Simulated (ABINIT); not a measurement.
## Run report: ZnO, single-point calculation

The run: single-point calculation of ZnO (P6₃mc, 4 atoms in the cell). Method and program: Kohn-Sham DFT of a periodic cell, LDA, JTH PAW PBE v2.0, no spin polarisation (ABINIT 10.8.3).

The structure derives from an entry of the Crystallography Open Database.

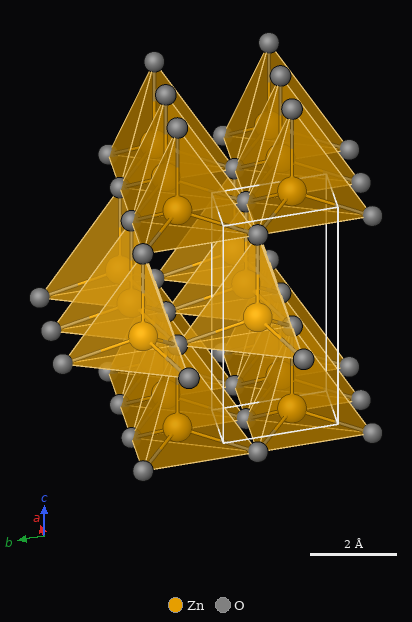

**Figure 1.** The structure (polyhedral view of the cell of the calculation, repeated 3 × 2 × 1, seen at an oblique angle; polyhedra are completed across the faces of the cell). An atom can appear more than once, as a periodic image.

**Summary**

```tsv
quantity	value
outcome	converged
space group (tolerance 0.01 Å)	P6₃mc (186)
electrons treated	36
free energy	−4388.1458 eV
Fermi energy	6.068 eV
gap on the k-point mesh	0.72 eV
pressure	−7.60 GPa
largest force (length of the vector)	0.053 eV/Å
hardware	1 thread of Arm Neoverse V2, 24 GiB of memory available, shared host
wall time	2.9 min
peak memory	0.14 GiB
```

**Notes**

The cell is under a tension of 7.6 GPa at this level, so it is not at its equilibrium volume.

**Input file**
```
pp_dirpath "./"
pseudos "Zn.GGA_PBE-JTH.xml, O.GGA_PBE-JTH.xml"

acell 3.249308 3.249308 5.205709 Angstrom
rprim
     1.0000000000     0.0000000000     0.0000000000
    -0.5000000000     0.8660254038     0.0000000000
     0.0000000000     0.0000000000     1.0000000000
ntypat 2
znucl 30 8
natom 4
typat 1 1 2 2
xred
     0.6666666667     0.3333333333     0.0000000000
     0.3333333333     0.6666666667     0.5000000000
     0.3333333333     0.6666666667     0.8790100000
     0.6666666667     0.3333333333     0.3790100000

ecut 28.0
pawecutdg 50.0

kptopt 1
ngkpt 9 9 5
nshiftk 1
shiftk 0.0 0.0 0.0

ixc 7

nband 22
occopt 3
tsmear 0.00183747

nstep 100
tolvrs 1.0e-9

iomode 3
prtwf 0
prteig 0
prtebands 0
enunit 1
prtden 1
prtvha 1
prtvclmb 1
prtpot 1
```

Launch command:
```bash
abinit run.abi > log 2>&1
```

**Log**
```
.Version 10.8.3 of ABINIT
 Symmetries : space group P6_3 m c (#186); Bravais hP (primitive hexag.)
================================================================================
 Values of the parameters that define the memory need of the present run
     intxc =       0    ionmov =       0      iscf =      17    lmnmax =      18
     lnmax =       6     mgfft =      48  mpssoang =       3    mqgrid =    3132
     natom =       4  nloc_mem =       2    nspden =       1   nspinor =       1
    nsppol =       1      nsym =      12    n1xccc =       1    ntypat =       2
    occopt =       3   xclevel =       1
       mpw =        2298          nfft =       43200          nkpt =          36
 PAW method is used; the additional fine FFT grid is defined by:
   mgfftf=        64    nfftf =    102400
================================================================================
================================================================================

--------------------------------------------------------------------------------
------------- Echo of variables that govern the present computation ------------
--------------------------------------------------------------------------------
 -outvars: echo values of preprocessed input variables --------
            acell      6.1403022187E+00  6.1403022187E+00  9.8373643012E+00 Bohr
              amu      6.53900000E+01  1.59994000E+01
             ecut      2.80000000E+01 Hartree
           enunit           1
              ixc           7
         kptrlatt        9    0    0      0    9    0      0    0    5
          kptrlen      4.91868215E+01
            natom           4
            nband          22
            ngfft          30      30      48
          ngfftdg          40      40      64
             nkpt          36
            nstep         100
             nsym          12
           ntypat           2
           occopt           3
        pawecutdg      5.00000000E+01 Hartree
        prtebands           0
           prteig           0
           prtpot           1
         prtvclmb           1
           prtvha           1
            prtwf           0
            rprim      1.0000000000E+00  0.0000000000E+00  0.0000000000E+00
                      -5.0000000000E-01  8.6602540380E-01  0.0000000000E+00
                       0.0000000000E+00  0.0000000000E+00  1.0000000000E+00
          spgroup         186
           tolvrs      1.00000000E-09
           tsmear      1.83747000E-03 Hartree
            typat      1  1  2  2
           useylm           1
           xangst      1.6246540000E+00  9.3799442426E-01  0.0000000000E+00
                       6.5619490340E-17  1.8759888485E+00  2.6028545000E+00
                       6.5619490340E-17  1.8759888485E+00  4.5758702681E+00
                       1.6246540000E+00  9.3799442426E-01  1.9730157681E+00
            xcart      3.0701511094E+00  1.7725525695E+00  0.0000000000E+00
                       1.2400286527E-16  3.5451051389E+00  4.9186821506E+00
                       1.2400286527E-16  3.5451051389E+00  8.6471415944E+00
                       3.0701511094E+00  1.7725525695E+00  3.7284594438E+00
             xred      6.6666666667E-01  3.3333333333E-01  0.0000000000E+00
                       3.3333333333E-01  6.6666666667E-01  5.0000000000E-01
                       3.3333333333E-01  6.6666666667E-01  8.7901000000E-01
                       6.6666666667E-01  3.3333333333E-01  3.7901000000E-01
            znucl       30.00000    8.00000

================================================================================

 chkinp: Checking input parameters for consistency.

================================================================================
== DATASET  1 ==================================================================

--- !DatasetInfo
iteration_state: {dtset: 1, }
dimensions: {natom: 4, nkpt: 36, mband: 22, nsppol: 1, nspinor: 1, nspden: 1, mpw: 2298, }
cutoff_energies: {ecut:  28.0, pawecutdg:  50.0, }
electrons: {nelect:   3.60000000E+01, charge:   0.00000000E+00, occopt:   3.00000000E+00, tsmear:   1.83747000E-03, }
meta: {optdriver: 0, ionmov: 0, optcell: 0, iscf: 17, paral_kgb: 0, }
...

 Exchange-correlation functional for the present dataset will be:
  LDA: Perdew-Wang 92 LSD fit to Ceperley-Alder data - ixc=7
  J.P.Perdew and Y.Wang, PRB 45, 13244 (1992)

 Real(R)+Recip(G) space primitive vectors, cartesian coordinates (Bohr,Bohr^-1):
 R(1)=  6.1403022  0.0000000  0.0000000  G(1)=  0.1628584  0.0940264  0.0000000
 R(2)= -3.0701511  5.3176577  0.0000000  G(2)=  0.0000000  0.1880527  0.0000000
 R(3)=  0.0000000  0.0000000  9.8373643  G(3)=  0.0000000  0.0000000  0.1016532
 Unit cell volume ucvol=  3.2120987E+02 bohr^3
 Angles (23,13,12)=  9.00000000E+01  9.00000000E+01  1.20000000E+02 degrees

 Coarse grid specifications (used for wave-functions):

 getcut: wavevector=  0.0000  0.0000  0.0000  ngfft=  30  30  48
         ecut(hartree)=     28.000   => boxcut(ratio)=   2.04842

 Fine grid specifications (used for densities):

 getcut: wavevector=  0.0000  0.0000  0.0000  ngfft=  40  40  64
         ecut(hartree)=     50.000   => boxcut(ratio)=   2.04386

--- Pseudopotential description ------------------------------------------------
- pspini: atom type   1  psp file is ./Zn.GGA_PBE-JTH.xml
 Pseudopotential format is: paw10
 basis_size (lnmax)=  6 (lmn_size= 18), orbitals=   0   0   1   1   2   2
 Spheres core radius: rc_sph= 2.30769763
 Shapefunction is SIN type: shapef(r)=[sin(pi*r/rshp)/(pi*r/rshp)]**2
 Radius for shape functions =  1.80965103
 Compensation charge density is not taken into account in XC energy/potential

- pspini: atom type   2  psp file is ./O.GGA_PBE-JTH.xml
 Pseudopotential format is: paw10
 basis_size (lnmax)=  4 (lmn_size=  8), orbitals=   0   0   1   1
 Spheres core radius: rc_sph= 1.41465230
 Shapefunction is SIN type: shapef(r)=[sin(pi*r/rshp)/(pi*r/rshp)]**2
 Radius for shape functions =  1.20231231
 Compensation charge density is not taken into account in XC energy/potential

   9.24308564E+02                                ecore*ucvol(ha*bohr**3)
--------------------------------------------------------------------------------

================================================================================

--- !BeginCycle
iteration_state: {dtset: 1, }
solver: {iscf: 17, nstep: 100, nline: 4, wfoptalg: 10, }
tolerances: {tolvrs: 1.00E-09, }
...

     iter   Etot(hartree)      deltaE(h)  residm     nres2
 ETOT  1  -159.41453848260    -1.594E+02 9.230E+00 1.852E+01
 ETOT  2  -161.45248678087    -2.038E+00 5.846E-01 1.106E+02
 ETOT  3  -161.29559626366     1.569E-01 2.685E-01 4.914E+01
 ETOT  4  -161.22197684897     7.362E-02 1.081E-01 8.073E+00
 ETOT  5  -161.27933280807    -5.736E-02 8.069E-02 9.950E+00
 ETOT  6  -161.28535562975    -6.023E-03 2.588E-02 1.345E+01
 ETOT  7  -161.25697799828     2.838E-02 1.640E-02 3.282E-01
 ETOT  8  -161.26122554206    -4.248E-03 7.412E-03 1.491E-01
 ETOT  9  -161.26125590191    -3.036E-05 2.557E-03 1.956E-02
 ETOT 10  -161.26153414355    -2.782E-04 2.181E-03 1.431E-01
 ETOT 11  -161.26138435166     1.498E-04 4.098E-04 2.867E-02
 ETOT 12  -161.26136594868     1.840E-05 4.663E-04 1.017E-02
 ETOT 13  -161.26139078324    -2.483E-05 8.700E-05 4.905E-03
 ETOT 14  -161.26138570610     5.077E-06 1.753E-04 1.613E-03
 ETOT 15  -161.26140969498    -2.399E-05 2.250E-04 1.120E-02
 ETOT 16  -161.26137994281     2.975E-05 8.604E-05 2.561E-04
 ETOT 17  -161.26138307213    -3.129E-06 3.944E-05 1.335E-03
 ETOT 18  -161.26138380405    -7.319E-07 3.744E-06 1.022E-03
 ETOT 19  -161.26138208732     1.717E-06 8.663E-06 2.203E-04
 ETOT 20  -161.26138381414    -1.727E-06 6.008E-06 7.939E-04
 ETOT 21  -161.26138190149     1.913E-06 7.016E-06 8.824E-05
 ETOT 22  -161.26138280462    -9.031E-07 2.128E-06 3.212E-04
 ETOT 23  -161.26138252489     2.797E-07 4.867E-06 1.060E-04
 ETOT 24  -161.26138248870     3.619E-08 7.917E-07 8.119E-05
 ETOT 25  -161.26138253244    -4.374E-08 6.825E-06 9.493E-05
 ETOT 26  -161.26138230294     2.295E-07 8.280E-07 2.666E-06
 ETOT 27  -161.26138244058    -1.376E-07 4.864E-06 6.047E-05
 ETOT 28  -161.26138242274     1.784E-08 1.317E-06 3.475E-05
 ETOT 29  -161.26138241512     7.615E-09 4.760E-06 2.902E-05
 ETOT 30  -161.26138237674     3.838E-08 1.605E-06 4.966E-06
 ETOT 31  -161.26138237907    -2.325E-09 4.699E-06 6.108E-07
 ETOT 32  -161.26138237895     1.172E-10 1.677E-06 3.005E-07
 ETOT 33  -161.26138237908    -1.311E-10 4.841E-06 2.943E-07
 ETOT 34  -161.26138237928    -2.036E-10 1.762E-06 4.413E-07
 ETOT 35  -161.26138237891     3.729E-10 4.959E-06 2.335E-07
 ETOT 36  -161.26138237935    -4.358E-10 1.850E-06 5.403E-07
 ETOT 37  -161.26138237949    -1.411E-10 5.072E-06 5.050E-07
 ETOT 38  -161.26138237971    -2.185E-10 1.936E-06 6.435E-07
 ETOT 39  -161.26138237866     1.050E-09 5.193E-06 1.408E-08
 ETOT 40  -161.26138237873    -6.997E-11 2.023E-06 1.139E-08
 ETOT 41  -161.26138237873    -5.485E-12 5.281E-06 6.490E-09
 ETOT 42  -161.26138237874    -7.844E-12 2.114E-06 9.045E-09
 ETOT 43  -161.26138237875    -7.674E-12 5.383E-06 1.194E-08
 ETOT 44  -161.26138237875    -1.052E-12 2.204E-06 1.185E-08
 ETOT 45  -161.26138237871     3.917E-11 5.480E-06 2.362E-09
 ETOT 46  -161.26138237871     1.819E-12 2.287E-06 3.810E-10

 At SCF step   46       nres2   =  3.81E-10 < tolvrs=  1.00E-09 =>converged.

 Cartesian components of stress tensor (hartree/bohr^3)
  sigma(1 1)=  2.78687503E-04  sigma(3 2)=  0.00000000E+00
  sigma(2 2)=  2.78687503E-04  sigma(3 1)=  0.00000000E+00
  sigma(3 3)=  2.17533698E-04  sigma(2 1)=  0.00000000E+00

--- !ResultsGS
iteration_state: {dtset: 1, }
comment   : Summary of ground state results
lattice_vectors:
- [  6.1403022,   0.0000000,   0.0000000, ]
- [ -3.0701511,   5.3176577,   0.0000000, ]
- [  0.0000000,   0.0000000,   9.8373643, ]
lattice_lengths: [   6.14030,    6.14030,    9.83736, ]
lattice_angles: [ 90.000,  90.000, 120.000, ] # degrees, (23, 13, 12)
lattice_volume:   3.2120987E+02
convergence: {deltae:  1.819E-12, res2:  3.810E-10, residm:  2.287E-06, diffor: null, }
etotal    :  -1.61261382E+02
entropy   :   0.00000000E+00
fermie    :   2.23002595E-01
cartesian_stress_tensor: # hartree/bohr^3
- [  2.78687503E-04,   0.00000000E+00,   0.00000000E+00, ]
- [  0.00000000E+00,   2.78687503E-04,   0.00000000E+00, ]
- [  0.00000000E+00,   0.00000000E+00,   2.17533698E-04, ]
pressure_GPa:  -7.5995E+00
xred      :
- [  6.6667E-01,   3.3333E-01,   0.0000E+00, Zn]
- [  3.3333E-01,   6.6667E-01,   5.0000E-01, Zn]
- [  3.3333E-01,   6.6667E-01,   8.7901E-01,  O]
- [  6.6667E-01,   3.3333E-01,   3.7901E-01,  O]
cartesian_forces: # hartree/bohr
- [ -0.00000000E+00,  -0.00000000E+00,  -1.03685741E-03, ]
- [ -0.00000000E+00,  -0.00000000E+00,  -1.03685741E-03, ]
- [ -3.50815986E-28,  -2.02543704E-28,   1.03685741E-03, ]
- [  3.50815986E-28,   2.02543704E-28,   1.03685741E-03, ]
force_length_stats: {min:   1.03685741E-03, max:   1.03685741E-03, mean:   1.03685741E-03, }
...

 Integrated electronic density in atomic spheres:
 ------------------------------------------------
 Atom  Sphere_radius  Integrated_density
    1        2.30770         10.90398877
    2        2.30770         10.90398877
    3        1.41465          4.50573738
    4        1.41465          4.50573738

================================================================================

 ----iterations are completed or convergence reached----

 Mean square residual over all n,k,spin=   28.873E-10; max=  22.866E-07
 reduced coordinates (array xred) for    4 atoms
       0.666666666667      0.333333333333      0.000000000000
       0.333333333333      0.666666666667      0.500000000000
       0.333333333333      0.666666666667      0.879010000000
       0.666666666667      0.333333333333      0.379010000000
 rms dE/dt=  5.8915E-03; max dE/dt=  9.9004E-03; dE/dt below (all hartree)
    1       0.000000000000      0.000000000000      0.009900428825
    2       0.000000000000      0.000000000000      0.009900428825
    3       0.000000000000      0.000000000000     -0.010499459391
    4      -0.000000000000      0.000000000000     -0.010499459391

 cartesian coordinates (angstrom) at end:
    1      1.62465400000000     0.93799442425686     0.00000000000000
    2      0.00000000000000     1.87598884851371     2.60285450000000
    3      0.00000000000000     1.87598884851371     4.57587026809000
    4      1.62465400000000     0.93799442425686     1.97301576809000

 cartesian forces (hartree/bohr) at end:
    1     -0.00000000000000    -0.00000000000000    -0.00103685741382
    2     -0.00000000000000    -0.00000000000000    -0.00103685741382
    3     -0.00000000000000    -0.00000000000000     0.00103685741382
    4      0.00000000000000     0.00000000000000     0.00103685741382
 frms,max,avg= 5.9862991E-04 1.0368574E-03   0.000E+00  0.000E+00  3.045E-05 h/b

 cartesian forces (eV/Angstrom) at end:
    1     -0.00000000000000    -0.00000000000000    -0.05331735193285
    2     -0.00000000000000    -0.00000000000000    -0.05331735193285
    3     -0.00000000000000    -0.00000000000000     0.05331735193285
    4      0.00000000000000     0.00000000000000     0.05331735193285
 frms,max,avg= 3.0782787E-02 5.3317352E-02   0.000E+00  0.000E+00  1.566E-03 e/A
 length scales=  6.140302218721  6.140302218721  9.837364301173 bohr
              =  3.249308000000  3.249308000000  5.205709000000 angstroms
 Fermi (or HOMO) energy (eV) =   6.06821   Average Vxc (eV)= -10.67401
 Eigenvalues (   eV  ) for nkpt=  36  k points:
 kpt#   1, nband= 22, wtk=  0.00247, kpt=  0.0000  0.0000  0.0000 (reduced coord)
 -12.15166  -11.37265   -0.07898   -0.07898   -0.04120   -0.03242    0.11588    0.11588
   1.08734    1.08734    1.30560    1.30560    1.58016    4.84745    4.84745    5.59545
   5.66808    5.66808    6.38863   10.73162   13.78445   18.30692
 prteigrs : prtvol=0 or 1, do not print more k-points.

--- !EnergyTerms
iteration_state     : {dtset: 1, }
comment             : Components of total free energy in Hartree
kinetic             :  2.83955178419126E+01
hartree             :  4.02968628069571E+01
xc                  : -9.24713441221111E+00
Ewald energy        : -1.08873348688041E+02
psp_core            :  2.87758457173554E+00
local_psp           : -1.48976952859923E+02
PAW spherical_terms :  3.42660809780275E+01
internal            : -1.61261389761542E+02
'-kT*entropy'       : -2.64433305129143E-07
total_energy        : -1.61261390025975E+02
total_energy_eV     : -4.38814597056060E+03
...

--- !EnergyTermsDC
iteration_state     : {dtset: 1, }
comment             : '"Double-counting" decomposition of free energy'
band_energy         :  3.43666237079497E-01
Ewald energy        : -1.08873348688041E+02
psp_core            :  2.87758457173554E+00
xc_dc               : -3.77288493334115E+01
PAW spherical_terms : -1.78804349016375E+01
internal            : -1.61261382114275E+02
'-kT*entropy'       : -2.64433305129143E-07
total_energy_dc     : -1.61261382378708E+02
total_energy_dc_eV  : -4.38814576246786E+03
...

--- !EnergyTermsWithPAWCore
iteration_state     : {dtset: 1, }
comment             : 'Components of total free energy, including PAW core contributions'
Total energy        : -3.73646653543107E+03
Total energy DC     : -3.73646652778381E+03
Total energy (eV)   : -1.01674434090797E+05
Total energy DC (eV): -1.01674433882705E+05
...

 Cartesian components of stress tensor (hartree/bohr^3)
  sigma(1 1)=  2.78687503E-04  sigma(3 2)=  0.00000000E+00
  sigma(2 2)=  2.78687503E-04  sigma(3 1)=  0.00000000E+00
  sigma(3 3)=  2.17533698E-04  sigma(2 1)=  0.00000000E+00

-Cartesian components of stress tensor (GPa)         [Pressure= -7.5995E+00 GPa]
- sigma(1 1)=  8.19926943E+00  sigma(3 2)=  0.00000000E+00
- sigma(2 2)=  8.19926942E+00  sigma(3 1)=  0.00000000E+00
- sigma(3 3)=  6.40006237E+00  sigma(2 1)=  0.00000000E+00

== END DATASET(S) ==============================================================
================================================================================

 -outvars: echo values of variables after computation  --------
            acell      6.1403022187E+00  6.1403022187E+00  9.8373643012E+00 Bohr
           etotal     -1.6126138238E+02
            fcart     -0.0000000000E+00 -0.0000000000E+00 -1.0368574138E-03
                      -0.0000000000E+00 -0.0000000000E+00 -1.0368574138E-03
                      -3.5081598622E-28 -2.0254370407E-28  1.0368574138E-03
                       3.5081598622E-28  2.0254370407E-28  1.0368574138E-03
            rprim      1.0000000000E+00  0.0000000000E+00  0.0000000000E+00
                      -5.0000000000E-01  8.6602540380E-01  0.0000000000E+00
                       0.0000000000E+00  0.0000000000E+00  1.0000000000E+00
           strten      2.7868750335E-04  2.7868750302E-04  2.1753369840E-04
                       0.0000000000E+00  0.0000000000E+00  0.0000000000E+00
           xangst      1.6246540000E+00  9.3799442426E-01  0.0000000000E+00
                       6.5619490340E-17  1.8759888485E+00  2.6028545000E+00
                       6.5619490340E-17  1.8759888485E+00  4.5758702681E+00
                       1.6246540000E+00  9.3799442426E-01  1.9730157681E+00
             xred      6.6666666667E-01  3.3333333333E-01  0.0000000000E+00
                       3.3333333333E-01  6.6666666667E-01  5.0000000000E-01
                       3.3333333333E-01  6.6666666667E-01  8.7901000000E-01
                       6.6666666667E-01  3.3333333333E-01  3.7901000000E-01
 Calculation completed.
```
